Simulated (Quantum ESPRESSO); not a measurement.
Band-structure run, with input and output: Li2S (part 1 of 2)

The run: band-structure run of Li2S (Fm-3m, 3 atoms in the cell). Method and program: Kohn-Sham DFT of a periodic cell, LDA, GBRV 1.5 LDA, no spin polarisation (Quantum ESPRESSO 7.5).

The structure derives from an entry of the Crystallography Open Database.

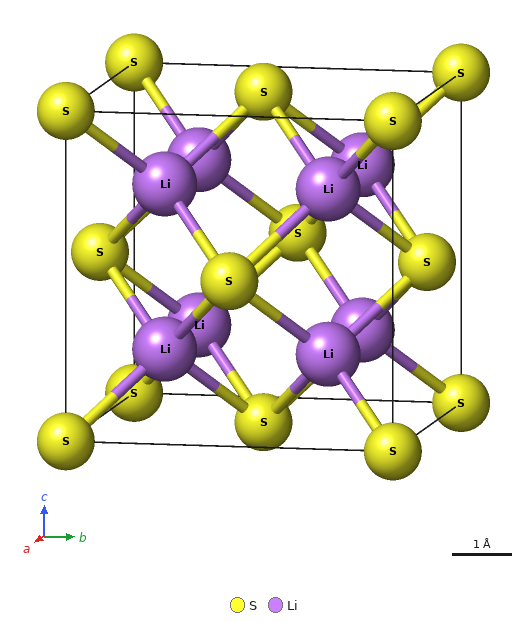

*The input geometry (ball-and-stick view of the cell 4 times as large as that of the calculation, set on its symmetry axes, seen slightly off an axis).*

Results in brief

| quantity | value |
| --- | --- |
| outcome | converged |
| space group (tolerance 0.01 Å) | Fm-3m (225) |
| electrons treated | 12 |
| free energy | −720.9629 eV |
| Fermi energy of the self-consistent step | 3.891 eV |
| gap on the k-point mesh | 3.17 eV |
| gap on the band path | 3.17 eV |
| pressure | −2.63 GPa |
| largest force (length of the vector) | under 0.001 eV/Å |
| hardware | 2 threads of Intel Xeon (Sapphire Rapids), 64 GiB of memory available, shared host |
| wall time | 28 s (CPU time 55 s) |
| peak memory | 0.26 GiB |

Notes

Further notes kept with the run: eigenvalues not converged.

The input
```
&CONTROL
  calculation = 'scf'
  prefix = 'pwscf'
  outdir = './tmp'
  pseudo_dir = './pseudo'
  tprnfor = .true.
  tstress = .true.
  disk_io = 'low'
/
&SYSTEM
  ibrav = 0
  nat = 3
  ntyp = 2
  ecutwfc = 45
  ecutrho = 360
  nbnd = 12
  occupations = 'smearing'
  smearing = 'fd'
  degauss = 0.00367493
/
&ELECTRONS
  conv_thr = 6d-10
  electron_maxstep = 120
  mixing_beta = 0.5
/
ATOMIC_SPECIES
S     32.0600 s_lda_v1.4.uspp.F.UPF
Li     6.9400 li_lda_v1.4.uspp.F.UPF
CELL_PARAMETERS angstrom
   0.0000000000    2.8445000000    2.8445000000
   2.8445000000    0.0000000000    2.8445000000
   2.8445000000    2.8445000000    0.0000000000
ATOMIC_POSITIONS crystal
S      0.0000000000    0.0000000000    0.0000000000
Li     0.7500000000    0.7500000000    0.7500000000
Li     0.2500000000    0.2500000000    0.2500000000
K_POINTS automatic
8 8 8 0 0 0
```

File bands.in
```
&CONTROL
  calculation = 'bands'
  prefix = 'pwscf'
  outdir = './tmp'
  pseudo_dir = './pseudo'
  disk_io = 'low'
  verbosity = 'high'
/
&SYSTEM
  ibrav = 0
  nat = 3
  ntyp = 2
  ecutwfc = 45
  ecutrho = 360
  nbnd = 12
  occupations = 'smearing'
  smearing = 'fd'
  degauss = 0.00367493
/
&ELECTRONS
  conv_thr = 1d-08
  electron_maxstep = 120
  mixing_beta = 0.5
  diago_full_acc = .true.
  startingwfc = 'random'
/
ATOMIC_SPECIES
S     32.0600 s_lda_v1.4.uspp.F.UPF
Li     6.9400 li_lda_v1.4.uspp.F.UPF
CELL_PARAMETERS angstrom
   0.0000000000    2.8445000000    2.8445000000
   2.8445000000    0.0000000000    2.8445000000
   2.8445000000    2.8445000000    0.0000000000
ATOMIC_POSITIONS crystal
S      0.0000000000    0.0000000000    0.0000000000
Li     0.7500000000    0.7500000000    0.7500000000
Li     0.2500000000    0.2500000000    0.2500000000
K_POINTS crystal
60
 0.0000000000  0.0000000000  0.0000000000 1
 0.0625000000  0.0000000000  0.0625000000 1
 0.1250000000  0.0000000000  0.1250000000 1
 0.1875000000  0.0000000000  0.1875000000 1
 0.2500000000  0.0000000000  0.2500000000 1
 0.3125000000  0.0000000000  0.3125000000 1
 0.3750000000  0.0000000000  0.3750000000 1
 0.4375000000  0.0000000000  0.4375000000 1
 0.5000000000  0.0000000000  0.5000000000 1
 0.5000000000  0.0625000000  0.5625000000 1
 0.5000000000  0.1250000000  0.6250000000 1
 0.5000000000  0.1875000000  0.6875000000 1
 0.5000000000  0.2500000000  0.7500000000 1
 0.4375000000  0.3125000000  0.7500000000 1
 0.3750000000  0.3750000000  0.7500000000 1
 0.3375000000  0.3375000000  0.6750000000 1
 0.3000000000  0.3000000000  0.6000000000 1
 0.2625000000  0.2625000000  0.5250000000 1
 0.2250000000  0.2250000000  0.4500000000 1
 0.1875000000  0.1875000000  0.3750000000 1
 0.1500000000  0.1500000000  0.3000000000 1
 0.1125000000  0.1125000000  0.2250000000 1
 0.0750000000  0.0750000000  0.1500000000 1
 0.0375000000  0.0375000000  0.0750000000 1
 0.0000000000  0.0000000000  0.0000000000 1
 0.0625000000  0.0625000000  0.0625000000 1
 0.1250000000  0.1250000000  0.1250000000 1
 0.1875000000  0.1875000000  0.1875000000 1
 0.2500000000  0.2500000000  0.2500000000 1
 0.3125000000  0.3125000000  0.3125000000 1
 0.3750000000  0.3750000000  0.3750000000 1
 0.4375000000  0.4375000000  0.4375000000 1
 0.5000000000  0.5000000000  0.5000000000 1
 0.5250000000  0.4500000000  0.5250000000 1
 0.5500000000  0.4000000000  0.5500000000 1
 0.5750000000  0.3500000000  0.5750000000 1
 0.6000000000  0.3000000000  0.6000000000 1
 0.6250000000  0.2500000000  0.6250000000 1
 0.5833333333  0.2500000000  0.6666666667 1
 0.5416666667  0.2500000000  0.7083333333 1
 0.5000000000  0.2500000000  0.7500000000 1
 0.5000000000  0.2857142857  0.7142857143 1
 0.5000000000  0.3214285714  0.6785714286 1
 0.5000000000  0.3571428571  0.6428571429 1
 0.5000000000  0.3928571429  0.6071428571 1
 0.5000000000  0.4285714286  0.5714285714 1
 0.5000000000  0.4642857143  0.5357142857 1
 0.5000000000  0.5000000000  0.5000000000 1
 0.4821428571  0.4821428571  0.5357142857 1
 0.4642857143  0.4642857143  0.5714285714 1
 0.4464285714  0.4464285714  0.6071428571 1
 0.4285714286  0.4285714286  0.6428571429 1
 0.4107142857  0.4107142857  0.6785714286 1
 0.3928571429  0.3928571429  0.7142857143 1
 0.3750000000  0.3750000000  0.7500000000 1
 0.6250000000  0.2500000000  0.6250000000 1
 0.5937500000  0.1875000000  0.5937500000 1
 0.5625000000  0.1250000000  0.5625000000 1
 0.5312500000  0.0625000000  0.5312500000 1
 0.5000000000  0.0000000000  0.5000000000 1
```

Command:
```bash
OMP_NUM_THREADS=1 mpirun -n 2 pw.x -nk 2 -in pw.in > pw.out
OMP_NUM_THREADS=1 mpirun -n 2 pw.x -nk 2 -in bands.in > bands.out
```

The program's output
```
This program is part of the open-source Quantum ESPRESSO suite
     for quantum simulation of materials; please cite
         "P. Giannozzi et al., J. Phys.:Condens. Matter 21 395502 (2009);
         "P. Giannozzi et al., J. Phys.:Condens. Matter 29 465901 (2017);
         "P. Giannozzi et al., J. Chem. Phys. 152 154105 (2020);
          URL
     in publications or presentations arising from this work. More details at

     Message from routine setup:
     using ibrav=0 with symmetry is DISCOURAGED, use correct ibrav instead

     K-points division:     npool     =       2
     Subspace diagonalization in iterative solution of the eigenvalue problem:
     a serial algorithm will be used

     G-vector sticks info
     --------------------
     sticks:   dense  smooth     PW     G-vecs:    dense   smooth      PW
     Sum        1417     721    211                35749    12627    2109

     Using Slab Decomposition

     bravais-lattice index     =            0
     lattice parameter (alat)  =       7.6019  a.u.
     unit-cell volume          =     310.6307 (a.u.)^3
     number of atoms/cell      =            3
     number of atomic types    =            2
     number of electrons       =        12.00
     number of Kohn-Sham states=           12
     kinetic-energy cutoff     =      45.0000  Ry
     charge density cutoff     =     360.0000  Ry
     scf convergence threshold =      6.0E-10
     mixing beta               =       0.5000
     number of iterations used =            8  plain     mixing
     Exchange-correlation=  SLA  PZ   NOGX NOGC
                           (   1   1   0   0   0   0   0)

     celldm(1)=   7.601859  celldm(2)=   0.000000  celldm(3)=   0.000000
     celldm(4)=   0.000000  celldm(5)=   0.000000  celldm(6)=   0.000000

     crystal axes: (cart. coord. in units of alat)
               a(1) = (   0.000000   0.707107   0.707107 )
               a(2) = (   0.707107   0.000000   0.707107 )
               a(3) = (   0.707107   0.707107   0.000000 )

     reciprocal axes: (cart. coord. in units 2 pi/alat)
               b(1) = ( -0.707107  0.707107  0.707107 )
               b(2) = (  0.707107 -0.707107  0.707107 )
               b(3) = (  0.707107  0.707107 -0.707107 )

     PseudoPot. # 1 for S  read from file:
     s_lda_v1.4.uspp.F.UPF
     Pseudo is Ultrasoft + core correction, Zval =  6.0
     Generated by new atomic code, or converted to UPF format
     Using radial grid of  907 points,  6 beta functions with:
                l(1) =   0
                l(2) =   0
                l(3) =   1
                l(4) =   1
                l(5) =   2
                l(6) =   2
     Q(r) pseudized with  8 coefficients,  rinner =    1.300   1.300   1.300
                                                       1.300   1.300

     PseudoPot. # 2 for Li read from file:
     li_lda_v1.4.uspp.F.UPF
     Pseudo is Ultrasoft, Zval =  3.0
     Generated by new atomic code, or converted to UPF format
     Using radial grid of  751 points,  5 beta functions with:
                l(1) =   0
                l(2) =   0
                l(3) =   0
                l(4) =   1
                l(5) =   1
     Q(r) pseudized with 10 coefficients,  rinner =    1.150   1.150   1.150

     atomic species   valence    mass     pseudopotential
     S                 6.00    32.06000     S ( 1.00)
     Li                3.00     6.94000     Li( 1.00)

     48 Sym. Ops., with inversion, found

   Cartesian axes

     site n.     atom                  positions (alat units)
         1        S      tau(   1) = (   0.0000000   0.0000000   0.0000000  )
         2        Li     tau(   2) = (   1.0606602   1.0606602   1.0606602  )
         3        Li     tau(   3) = (   0.3535534   0.3535534   0.3535534  )

     number of k points=    29  Fermi-Dirac smearing, width (Ry)=  0.0037
                       cart. coord. in units 2pi/alat
        k(    1) = (   0.0000000   0.0000000   0.0000000), wk =   0.0039062
        k(    2) = (   0.0883883   0.0883883  -0.0883883), wk =   0.0312500
        k(    3) = (   0.1767767   0.1767767  -0.1767767), wk =   0.0312500
        k(    4) = (   0.2651650   0.2651650  -0.2651650), wk =   0.0312500
        k(    5) = (  -0.3535534  -0.3535534   0.3535534), wk =   0.0156250
        k(    6) = (   0.1767767   0.0000000   0.0000000), wk =   0.0234375
        k(    7) = (   0.2651650   0.0883883  -0.0883883), wk =   0.0937500
        k(    8) = (   0.3535534   0.1767767  -0.1767767), wk =   0.0937500
        k(    9) = (  -0.2651650  -0.4419417   0.4419417), wk =   0.0937500
        k(   10) = (  -0.1767767  -0.3535534   0.3535534), wk =   0.0937500
        k(   11) = (  -0.0883883  -0.2651650   0.2651650), wk =   0.0937500
        k(   12) = (   0.0000000  -0.1767767   0.1767767), wk =   0.0468750
        k(   13) = (   0.3535534   0.0000000   0.0000000), wk =   0.0234375
        k(   14) = (   0.4419417   0.0883883  -0.0883883), wk =   0.0937500
        k(   15) = (  -0.1767767  -0.5303301   0.5303301), wk =   0.0937500
        k(   16) = (  -0.0883883  -0.4419417   0.4419417), wk =   0.0937500
        k(   17) = (   0.0000000  -0.3535534   0.3535534), wk =   0.0468750
        k(   18) = (   0.5303301  -0.0000000   0.0000000), wk =   0.0234375
        k(   19) = (  -0.0883883  -0.6187184   0.6187184), wk =   0.0937500
        k(   20) = (   0.0000000  -0.5303301   0.5303301), wk =   0.0468750
        k(   21) = (  -0.7071068   0.0000000   0.0000000), wk =   0.0117188
        k(   22) = (   0.3535534   0.1767767   0.0000000), wk =   0.0937500
        k(   23) = (  -0.2651650  -0.4419417   0.6187184), wk =   0.1875000
        k(   24) = (  -0.1767767  -0.3535534   0.5303301), wk =   0.0937500
        k(   25) = (  -0.1767767  -0.5303301   0.7071068), wk =   0.0937500
        k(   26) = (  -0.0883883  -0.4419417   0.6187184), wk =   0.1875000
        k(   27) = (   0.0000000  -0.3535534   0.5303301), wk =   0.0937500
        k(   28) = (  -0.7071068   0.1767767  -0.0000000), wk =   0.0468750
        k(   29) = (  -0.7071068   0.3535534   0.0000000), wk =   0.0234375

     Dense  grid:    35749 G-vectors     FFT dimensions: (  45,  45,  45)

     Smooth grid:    12627 G-vectors     FFT dimensions: (  36,  36,  36)

     Initial potential from superposition of free atoms

     starting charge      11.0985, renormalised to      12.0000
     Starting wfcs are   14 randomized atomic wfcs

     Self-consistent Calculation

     iteration #  1     ecut=    45.00 Ry     beta= 0.50
     Davidson diagonalization with overlap
     ethr =  1.00E-02,  avg # of iterations =  4.9

     Threshold (ethr) on eigenvalues was too large:
     Diagonalizing with lowered threshold

     Davidson diagonalization with overlap
     ethr =  6.66E-04,  avg # of iterations =  1.4

     total energy              =     -52.99596997 Ry
     estimated scf accuracy    <       0.08175534 Ry

     iteration #  2     ecut=    45.00 Ry     beta= 0.50
     Davidson diagonalization with overlap
     ethr =  6.81E-04,  avg # of iterations =  1.0

     total energy              =     -52.98723695 Ry
     estimated scf accuracy    <       0.01618463 Ry

     iteration #  3     ecut=    45.00 Ry     beta= 0.50
     Davidson diagonalization with overlap
     ethr =  1.35E-04,  avg # of iterations =  2.6

     total energy              =     -52.98954185 Ry
     estimated scf accuracy    <       0.00006142 Ry

     iteration #  4     ecut=    45.00 Ry     beta= 0.50
     Davidson diagonalization with overlap
     ethr =  5.12E-07,  avg # of iterations =  8.2

     total energy              =     -52.98983198 Ry
     estimated scf accuracy    <       0.00004675 Ry
```
